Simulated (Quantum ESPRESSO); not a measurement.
# Fields calculation of Ni (part 1 of 2)

System: Ni (1 atom in the cell).
Method: Kohn-Sham DFT of a periodic cell, LDA with rVV10, DFT+U, PseudoDojo 0.4.1 SR LDA stringent, spin-polarised (Quantum ESPRESSO 7.5).

The structure derives from a Materials Project entry.

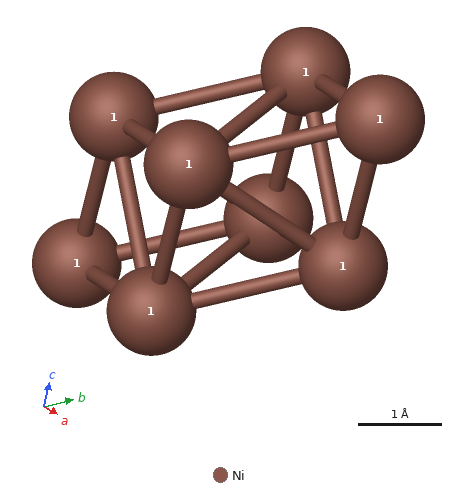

**Figure 1.** The structure as given in the input (ball-and-stick view of the cell of the calculation, set on other vectors, seen slightly off an axis; atoms are numbered from 1 in the order of the input). An atom can appear more than once, as a periodic image. Near neighbours in the periodic cell (some may lie outside the picture): Ni has 12 Ni at 2.43 to 2.51 Å.

**Summary**

```tsv
quantity	value
outcome	converged
space group (tolerance 0.01 Å)	P-1 (2)
electrons treated	18
free energy	−4597.0690 eV
Fermi energy	18.598 eV
gap on the k-point mesh	none (metallic)
net moment of the cell	0.74 μB
integrated absolute moment	0.81 μB
pressure	−1.61 GPa
largest force (length of the vector)	under 0.001 eV/Å
hardware	1 thread of AMD EPYC (Zen 3), 24 GiB of memory available, shared host
wall time	9.5 min
peak memory	0.52 GiB
```

Settings chosen away from the usual ones: nosym set to true; k set to [10, 10, 10] (from [7, 7, 7]). Further notes kept with the run: rVV10 parameter b fitted to another functional. Points of doubt noted for this run: coarse mesh; rvv10 parameter b fitted to another functional.

**The input**
```
&CONTROL
  calculation = 'scf'
  prefix = 'pwscf'
  outdir = './tmp'
  pseudo_dir = './pseudo'
  tprnfor = .true.
  tstress = .true.
  disk_io = 'low'
/
&SYSTEM
  ibrav = 0
  nat = 1
  ntyp = 1
  ecutwfc = 104
  nbnd = 18
  input_dft = 'sla+pw+nogx+nogc+vv10'
  occupations = 'smearing'
  smearing = 'mv'
  degauss = 0.00367493
  nspin = 2
  starting_magnetization(1) = 0.0556
  starting_ns_eigenvalue(1,1,1) = 1
  starting_ns_eigenvalue(2,1,1) = 1
  starting_ns_eigenvalue(3,1,1) = 1
  starting_ns_eigenvalue(4,1,1) = 1
  starting_ns_eigenvalue(5,1,1) = 1
  starting_ns_eigenvalue(1,2,1) = 0
  starting_ns_eigenvalue(2,2,1) = 1
  starting_ns_eigenvalue(3,2,1) = 1
  starting_ns_eigenvalue(4,2,1) = 1
  starting_ns_eigenvalue(5,2,1) = 0
  nosym = .true.
/
&ELECTRONS
  conv_thr = 2d-10
  electron_maxstep = 120
  mixing_beta = 0.3
/
ATOMIC_SPECIES
Ni    58.6934 Ni.upf
CELL_PARAMETERS angstrom
  -0.0211530000    1.7677810000    1.7305640000
   1.7426170000   -0.0215610000    1.7309720000
   1.7026520000    1.7282230000    0.0184040000
ATOMIC_POSITIONS crystal
Ni    -0.0354190000    0.0073940000    0.0261970000
K_POINTS automatic
10 10 10 0 0 0
HUBBARD {ortho-atomic}
U Ni-3d 4.5
```

**File pp_density.in**
```
&INPUTPP
  prefix = 'pwscf'
  outdir = './tmp'
  filplot = 'density.dat'
  plot_num = 0
/
&PLOT
  nfile = 1
  filepp(1) = 'density.dat'
  iflag = 3
  output_format = 6
  fileout = 'density.cube'
/
```

**File pp_potential.in**
```
&INPUTPP
  prefix = 'pwscf'
  outdir = './tmp'
  filplot = 'potential.dat'
  plot_num = 11
/
&PLOT
  nfile = 1
  filepp(1) = 'potential.dat'
  iflag = 3
  output_format = 6
  fileout = 'potential.cube'
/
```

**File pp_spin.in**
```
&INPUTPP
  prefix = 'pwscf'
  outdir = './tmp'
  filplot = 'spin.dat'
  plot_num = 6
/
&PLOT
  nfile = 1
  filepp(1) = 'spin.dat'
  iflag = 3
  output_format = 6
  fileout = 'spin.cube'
/
```

**File pp_elf.in**
```
&INPUTPP
  prefix = 'pwscf'
  outdir = './tmp'
  filplot = 'elf.dat'
  plot_num = 8
/
&PLOT
  nfile = 1
  filepp(1) = 'elf.dat'
  iflag = 3
  output_format = 6
  fileout = 'elf.cube'
/
```

Launched with:
```bash
OMP_NUM_THREADS=1 pw.x -in pw.in > pw.out
OMP_NUM_THREADS=1 pp.x -in pp_density.in > pp_density.out
OMP_NUM_THREADS=1 pp.x -in pp_potential.in > pp_potential.out
OMP_NUM_THREADS=1 pp.x -in pp_spin.in > pp_spin.out
OMP_NUM_THREADS=1 pp.x -in pp_elf.in > pp_elf.out
```

**The program's output**
```
This program is part of the open-source Quantum ESPRESSO suite
     for quantum simulation of materials; please cite
         "P. Giannozzi et al., J. Phys.:Condens. Matter 21 395502 (2009);
         "P. Giannozzi et al., J. Phys.:Condens. Matter 29 465901 (2017);
         "P. Giannozzi et al., J. Chem. Phys. 152 154105 (2020);
          URL
     in publications or presentations arising from this work. More details at

     IMPORTANT: XC functional enforced from input :
     Exchange-correlation= SLA+PW+NOGX+NOGC+VV10
                           (   1   4   0   0  26   0   0)
     Any further DFT definition will be discarded
     Please, verify this is what you really want

     G-vector sticks info
     --------------------
     sticks:   dense  smooth     PW     G-vecs:    dense   smooth      PW
     Sum         633     633    205                10121    10121    1903

     Using Slab Decomposition

     bravais-lattice index     =            0
     lattice parameter (alat)  =       4.6751  a.u.
     unit-cell volume          =      70.8037 (a.u.)^3
     number of atoms/cell      =            1
     number of atomic types    =            1
     number of electrons       =        18.00
     number of Kohn-Sham states=           18
     kinetic-energy cutoff     =     104.0000  Ry
     charge density cutoff     =     416.0000  Ry
     scf convergence threshold =      2.0E-10
     mixing beta               =       0.3000
     number of iterations used =            8  plain     mixing
     Exchange-correlation= SLA+PW+NOGX+NOGC+VV10
                           (   1   4   0   0  26   0   0)
     Hubbard projectors: ortho-atomic
     Hubbard parameters of DFT+U (Dudarev formulation) in eV:
     U(Ni-3d) =  4.5000

     Internal variables: lda_plus_u =T, lda_plus_u_kind = 0

     Internal variables: orbital_resolved =F, hub_pot_fix =F, apply_U = F

     celldm(1)=   4.675057  celldm(2)=   0.000000  celldm(3)=   0.000000
     celldm(4)=   0.000000  celldm(5)=   0.000000  celldm(6)=   0.000000

     crystal axes: (cart. coord. in units of alat)
               a(1) = (  -0.008550   0.714563   0.699519 )
               a(2) = (   0.704391  -0.008715   0.699684 )
               a(3) = (   0.688237   0.698573   0.007439 )

     reciprocal axes: (cart. coord. in units 2 pi/alat)
               b(1) = ( -0.705466  0.687374  0.718774 )
               b(2) = (  0.697535 -0.694864  0.718334 )
               b(3) = (  0.730316  0.719714 -0.726265 )

     PseudoPot. # 1 for Ni read from file:
     Ni.upf
     Pseudo is Norm-conserving + core correction, Zval = 18.0
     Generated using ONCVPSP code by D. R. Hamann
     Using radial grid of 1340 points,  6 beta functions with:
                l(1) =   0
                l(2) =   0
                l(3) =   1
                l(4) =   1
                l(5) =   2
                l(6) =   2

     atomic species   valence    mass     pseudopotential
     Ni               18.00    58.69340     Ni( 1.00)

     Starting magnetic structure
     atomic species   magnetization
     Ni              0.056

     No symmetry found

   Cartesian axes

     site n.     atom                  positions (alat units)
         1        Ni     tau(   1) = (   0.0235408  -0.0070730  -0.0194079  )

     number of k points=   504  Marzari-Vanderbilt smearing, width (Ry)=  0.0037

     Number of k-points >= 100: set verbosity='high' to print them.

     Dense  grid:    10121 G-vectors     FFT dimensions: (  32,  32,  30)

     Generating pointlists ...
     new r_m :   0.4045 (alat units)  1.8912 (a.u.) for type    1

     Initial potential from superposition of free atoms

     starting charge      17.9998, renormalised to      18.0000

Carrying out rVV10 run using the following parameters:
Nqs =      20    Nr_points =    1024   r_max =   100.000
b_value =  6.30000    beta =  0.00901
     q_mesh =  0.00010000  0.00030000  0.00058939  0.00100810
               0.00161396  0.00249058  0.00375900  0.00559430
               0.00824984  0.01209221  0.01765183  0.02569619
               0.03733578  0.05417739  0.07854596  0.11380545
               0.16482331  0.23864234  0.34545298  0.50000000

Gradients computed in Reciprocal space

     STARTING HUBBARD OCCUPATIONS:

     =================== HUBBARD OCCUPATIONS ===================
     ------------------------ ATOM    1 ------------------------
     Tr[ns(  1)] (up, down, total) =   5.00000  3.00000  8.00000
     Atomic magnetic moment for atom   1 =   2.00000
     SPIN  1
     eigenvalues:
       1.000  1.000  1.000  1.000  1.000
     eigenvectors (columns):
       1.000  0.000  0.000  0.000  0.000
       0.000  1.000  0.000  0.000  0.000
       0.000  0.000  1.000  0.000  0.000
       0.000  0.000  0.000  1.000  0.000
       0.000  0.000  0.000  0.000  1.000
     occupation matrix ns (before diag.):
       1.000  0.000  0.000  0.000  0.000
       0.000  1.000  0.000  0.000  0.000
       0.000  0.000  1.000  0.000  0.000
       0.000  0.000  0.000  1.000  0.000
       0.000  0.000  0.000  0.000  1.000
     SPIN  2
     eigenvalues:
       0.600  0.600  0.600  0.600  0.600
     eigenvectors (columns):
       1.000  0.000  0.000  0.000  0.000
       0.000  1.000  0.000  0.000  0.000
       0.000  0.000  1.000  0.000  0.000
       0.000  0.000  0.000  1.000  0.000
       0.000  0.000  0.000  0.000  1.000
     occupation matrix ns (before diag.):
       0.600  0.000  0.000  0.000  0.000
       0.000  0.600  0.000  0.000  0.000
       0.000  0.000  0.600  0.000  0.000
       0.000  0.000  0.000  0.600  0.000
       0.000  0.000  0.000  0.000  0.600

     Number of occupied Hubbard levels =    8.0000

     Atomic wfc used for Hubbard projectors are orthogonalized

     Starting wfcs are   10 randomized atomic wfcs +    8 random wfcs

     Self-consistent Calculation

     iteration #  1     ecut=   104.00 Ry     beta= 0.30
     Davidson diagonalization with overlap
     ethr =  1.00E-02,  avg # of iterations =  5.4

     =================== HUBBARD OCCUPATIONS ===================
     ------------------------ ATOM    1 ------------------------
     Tr[ns(  1)] (up, down, total) =   4.86157  4.04730  8.90887
     Atomic magnetic moment for atom   1 =   0.81426
     SPIN  1
     eigenvalues:
       0.967  0.968  0.969  0.978  0.979
     eigenvectors (columns):
      -0.002 -0.081 -0.140 -0.193  0.968
      -0.741 -0.605  0.291  0.027 -0.005
       0.671 -0.671  0.314 -0.024 -0.014
      -0.036 -0.001 -0.008 -0.980 -0.197
       0.005  0.420  0.893 -0.040  0.157
     occupation matrix ns (before diag.):
       0.979 -0.000 -0.000 -0.000  0.002
      -0.000  0.968  0.001 -0.000  0.000
      -0.000  0.001  0.968  0.000  0.000
      -0.000 -0.000  0.000  0.978  0.000
       0.002  0.000  0.000  0.000  0.969
     SPIN  2
     eigenvalues:
       0.771  0.771  0.773  0.862  0.870
     eigenvectors (columns):
       0.103  0.111 -0.017  0.252  0.956
       0.803 -0.504  0.316 -0.046 -0.010
      -0.106  0.399  0.910  0.036 -0.029
       0.041 -0.034 -0.027  0.965 -0.255
      -0.576 -0.758  0.268  0.043  0.143
     occupation matrix ns (before diag.):
       0.868 -0.002 -0.002 -0.002  0.015
      -0.002  0.771  0.000 -0.004  0.000
      -0.002  0.000  0.773  0.004  0.000
      -0.002 -0.004  0.004  0.862  0.000
       0.015  0.000  0.000  0.000  0.773

     Number of occupied Hubbard levels =    8.9089

     WARNING!!! Modifying starting ns matrices according to input values

     =================== HUBBARD OCCUPATIONS ===================
     ------------------------ ATOM    1 ------------------------
     Tr[ns(  1)] (up, down, total) =   5.00000  3.00000  8.00000
     Atomic magnetic moment for atom   1 =   2.00000
     SPIN  1
     eigenvalues:
       1.000  1.000  1.000  1.000  1.000
     eigenvectors (columns):
       0.560 -0.634 -0.321 -0.415 -0.091
       0.722  0.533  0.388 -0.167  0.127
      -0.404  0.080  0.261 -0.873  0.016
       0.035  0.086  0.146  0.018 -0.985
       0.000 -0.548  0.810  0.194  0.076
     occupation matrix ns (before diag.):
       1.000  0.000  0.000  0.000 -0.000
       0.000  1.000  0.000 -0.000  0.000
       0.000  0.000  1.000  0.000 -0.000
       0.000 -0.000  0.000  1.000 -0.000
      -0.000  0.000 -0.000 -0.000  1.000
     SPIN  2
     eigenvalues:
      -0.000  0.000  1.000  1.000  1.000
     eigenvectors (columns):
      -0.094 -0.957 -0.039 -0.140  0.234
      -0.803  0.003  0.367  0.469  0.030
       0.106  0.030  0.862 -0.494  0.011
      -0.044  0.255 -0.065 -0.086  0.960
       0.578 -0.138  0.341  0.713  0.150
     occupation matrix ns (before diag.):
       0.076 -0.073  0.038  0.240 -0.078
      -0.073  0.355  0.085 -0.036  0.464
       0.038  0.085  0.988 -0.003 -0.057
       0.240 -0.036 -0.003  0.933  0.060
      -0.078  0.464 -0.057  0.060  0.647

     Number of occupied Hubbard levels =    8.0000

     Threshold (ethr) on eigenvalues was too large:
     Diagonalizing with lowered threshold

     Davidson diagonalization with overlap
     ethr =  6.59E-05,  avg # of iterations =  2.3

     total energy              =    -337.75059073 Ry
     estimated scf accuracy    <       0.25629703 Ry

     total magnetization       =     0.76 Bohr mag/cell
     absolute magnetization    =     0.88 Bohr mag/cell

     iteration #  2     ecut=   104.00 Ry     beta= 0.30
     Davidson diagonalization with overlap
     ethr =  1.42E-03,  avg # of iterations =  1.0

     total energy              =    -337.83335268 Ry
     estimated scf accuracy    <       0.06629891 Ry

     total magnetization       =     0.97 Bohr mag/cell
     absolute magnetization    =     1.03 Bohr mag/cell

     iteration #  3     ecut=   104.00 Ry     beta= 0.30
     Davidson diagonalization with overlap
     ethr =  3.68E-04,  avg # of iterations =  1.0

     total energy              =    -337.85442085 Ry
     estimated scf accuracy    <       0.03367282 Ry

     total magnetization       =     0.83 Bohr mag/cell
     absolute magnetization    =     0.93 Bohr mag/cell

     iteration #  4     ecut=   104.00 Ry     beta= 0.30
     Davidson diagonalization with overlap
     ethr =  1.87E-04,  avg # of iterations =  1.0

     total energy              =    -337.86545663 Ry
     estimated scf accuracy    <       0.01105602 Ry

     total magnetization       =     0.74 Bohr mag/cell
     absolute magnetization    =     0.85 Bohr mag/cell

     iteration #  5     ecut=   104.00 Ry     beta= 0.30
     Davidson diagonalization with overlap
     ethr =  6.14E-05,  avg # of iterations =  1.0

     total energy              =    -337.86888858 Ry
     estimated scf accuracy    <       0.00921902 Ry

     total magnetization       =     0.73 Bohr mag/cell
     absolute magnetization    =     0.83 Bohr mag/cell

     iteration #  6     ecut=   104.00 Ry     beta= 0.30
     Davidson diagonalization with overlap
     ethr =  5.12E-05,  avg # of iterations =  1.0

     total energy              =    -337.87244366 Ry
     estimated scf accuracy    <       0.00521936 Ry

     total magnetization       =     0.73 Bohr mag/cell
     absolute magnetization    =     0.82 Bohr mag/cell

     iteration #  7     ecut=   104.00 Ry     beta= 0.30
     Davidson diagonalization with overlap
     ethr =  2.90E-05,  avg # of iterations =  1.0

     total energy              =    -337.87690658 Ry
     estimated scf accuracy    <       0.00180692 Ry

     total magnetization       =     0.73 Bohr mag/cell
     absolute magnetization    =     0.80 Bohr mag/cell

     iteration #  8     ecut=   104.00 Ry     beta= 0.30
     Davidson diagonalization with overlap
     ethr =  1.00E-05,  avg # of iterations =  1.0

     total energy              =    -337.87781313 Ry
     estimated scf accuracy    <       0.00040803 Ry

     total magnetization       =     0.73 Bohr mag/cell
     absolute magnetization    =     0.80 Bohr mag/cell

     iteration #  9     ecut=   104.00 Ry     beta= 0.30
     Davidson diagonalization with overlap
     ethr =  2.27E-06,  avg # of iterations =  1.7

     total energy              =    -337.87803699 Ry
     estimated scf accuracy    <       0.00024251 Ry

     total magnetization       =     0.73 Bohr mag/cell
     absolute magnetization    =     0.80 Bohr mag/cell

     iteration # 10     ecut=   104.00 Ry     beta= 0.30
     Davidson diagonalization with overlap
     ethr =  1.35E-06,  avg # of iterations =  1.0

     total energy              =    -337.87807896 Ry
     estimated scf accuracy    <       0.00012476 Ry

     total magnetization       =     0.73 Bohr mag/cell
     absolute magnetization    =     0.80 Bohr mag/cell

     iteration # 11     ecut=   104.00 Ry     beta= 0.30
     Davidson diagonalization with overlap
     ethr =  6.93E-07,  avg # of iterations =  1.5

     total energy              =    -337.87812308 Ry
     estimated scf accuracy    <       0.00003559 Ry

     total magnetization       =     0.73 Bohr mag/cell
     absolute magnetization    =     0.80 Bohr mag/cell

     iteration # 12     ecut=   104.00 Ry     beta= 0.30
     Davidson diagonalization with overlap
     ethr =  1.98E-07,  avg # of iterations =  1.5

     total energy              =    -337.87816394 Ry
     estimated scf accuracy    <       0.00009953 Ry

     total magnetization       =     0.74 Bohr mag/cell
     absolute magnetization    =     0.80 Bohr mag/cell

     iteration # 13     ecut=   104.00 Ry     beta= 0.30
     Davidson diagonalization with overlap
     ethr =  1.98E-07,  avg # of iterations =  1.5
```
